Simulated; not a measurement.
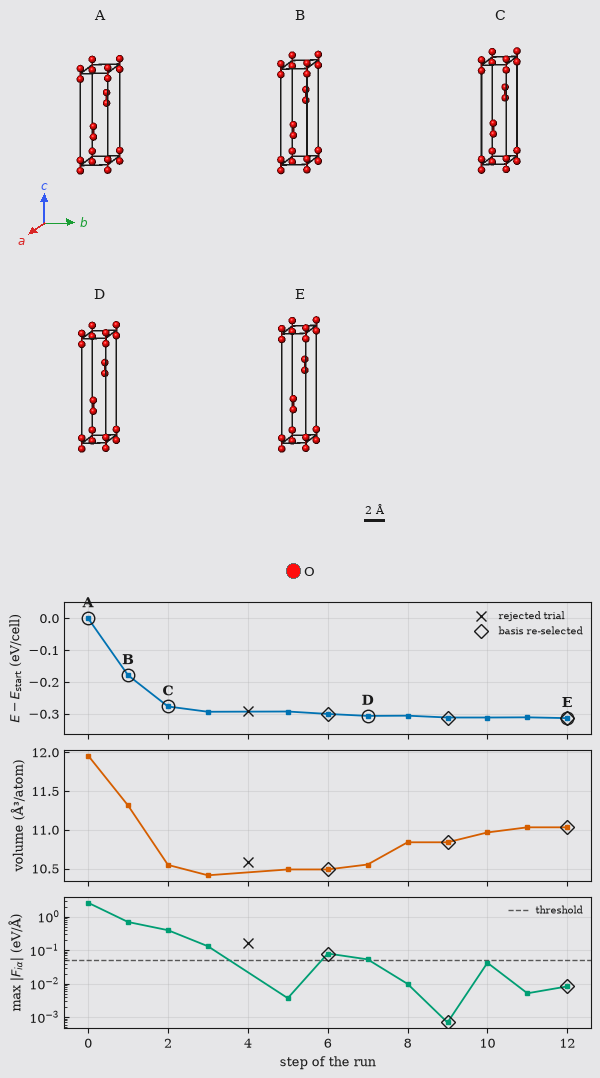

Frames of a relaxation of a crystal of O (set up in R-3m) (coarse preliminary run), marked on the history of the run. The picture is a ball-and-stick view of the conventional cell (3 times the calculation's cell), seen from a free direction. Lengths and directions refer to the drawn axes.

Computed with DFT PBE+D3(BJ), scalar-relativistic, plane waves, PAW. Settings: plane-wave cutoff 420 eV; k-point mesh 9 × 9 × 9; occupations gaussian; smearing width 0.1 eV; no spin polarisation; cell and atoms relaxed; force threshold 0.05 eV/Å; at most 80 steps.

**Describe the path.**

The energy falls by 0.313 eV per cell of the calculation in 8 accepted moves (12 points after the start). Largest force component: 2.6 eV/Å at the start, 0.0083 eV/Å at the end. The pressure goes from 4.43 to 0.19 GPa. The line search rejected the trial step at point 4 of the run, counted from 0. At 3 points the geometry stayed and the basis and grid were re-selected for the new cell (energy shift of 7.6 meV per cell of the calculation at most each time). The largest moves relative to the cell, 0.097 Å, are those of O atoms. Cell: a = b 2.847 → 2.504 Å (−12.1 %), c 10.225 → 12.195 Å (+19.3 %). Volume −7.7 %. Near-neighbour distances that change, for instance: O–O 1.180 → 1.213 Å. The space group stays R-3m (No. 166). Energy changes below include the shifts from bases selected anew. From step 0 to 1: O atoms move most (0.02 Å), volume −5.4 %, energy −0.179 eV per cell of the calculation. From step 1 to 2: O atoms move most (0.02 Å), volume −6.8 %, energy −97.9 meV per cell of the calculation. From step 2 to 7: O atoms move most (0.03 Å), energy −29.5 meV per cell of the calculation. From step 7 to 12: O atoms move most (0.03 Å), volume +4.6 %, energy −7.0 meV per cell of the calculation.

```
step  E − E(0), meV/atom  largest force component, eV/Å  pressure, GPa  volume, Å³/atom                      note
   0                0.00                         2.6050           4.43           11.960                          
   1              -89.26                         0.6935           0.11           11.315                          
   2             -138.21                         0.3949           1.07           10.548                          
   3             -146.50                         0.1311           0.02           10.414                          
   4             -145.03                         0.1631          -0.04           10.589                  rejected
   5             -146.09                         0.0037           0.00           10.490                          
   6             -149.90                         0.0796           0.17           10.490  same geometry, new basis
   7             -152.98                         0.0532           0.49           10.553                          
   8             -152.63                         0.0099          -0.19           10.840                          
   9             -155.51                         0.0007           0.26           10.840  same geometry, new basis
  10             -155.51                         0.0421           0.25           10.967                          
  11             -155.23                         0.0052          -0.01           11.034                          
  12             -156.48                         0.0083           0.19           11.034  same geometry, new basis
```

A run of the PBE+D3(BJ) cell relaxation behind this (2 atoms in its input) took 22 s of wall time on one thread of Arm Neoverse V1. Command: `dft run input.yaml --threads 1 --pin off --max-ram 2560MiB --backend cpu --events-out ev --progress --plain --runs-dir out`. The host was shared with other jobs. The program was a development build.
